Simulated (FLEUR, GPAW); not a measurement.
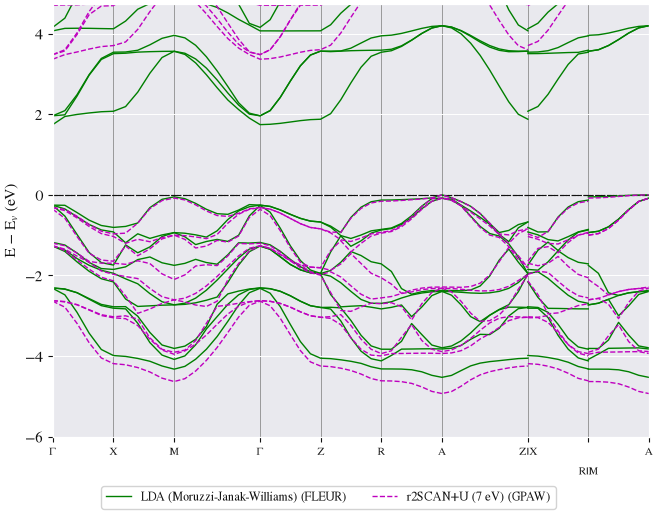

Band structures of BaTiO₃, space group P4mm (No. 99), 5 atoms in the cell (a = 4.000 Å, c = 4.018 Å (tetragonal axes)), by two methods on the same cell. Each is counted from its own valence-band top.

Q: What changes from one method to the other?

A: LDA (Moruzzi-Janak-Williams) (FLEUR) gives a gap of 1.74 eV along the path and r2SCAN+U (7 eV) (GPAW) gives a gap of 3.37 eV along the path. Over the top 3 filled bands the two differ by 0.06 eV on average.

Settings. LDA (Moruzzi-Janak-Williams) (FLEUR): LDA (Moruzzi-Janak-Williams), all-electron, no spin polarisation, no spin-orbit coupling, 7×7×7 k mesh, Fermi-Dirac smearing of 0.05 eV (FLEUR). r2SCAN+U (7 eV) (GPAW): Ti d U = 7 eV, GPAW PAW data sets (gpaw-data 1.2.1), no spin polarisation, no spin-orbit coupling, 4×4×4 k mesh, 800 eV cutoff, Fermi-Dirac smearing of 0.05 eV (GPAW 26.7.0).

The two runs differ in program as well. LDA, GGA and most meta-GGA functionals understate gaps. r2SCAN+U (7 eV) (GPAW): the k mesh is coarse. r2SCAN+U (7 eV) (GPAW): the PAW data sets were made with another functional.

Wall times with 5 atoms in the input: r2SCAN+U band structure in GPAW, 3.5 min on one thread of AMD EPYC 9R45 (Zen 5). The times give a sense of scale. The hosts were shared with other jobs.
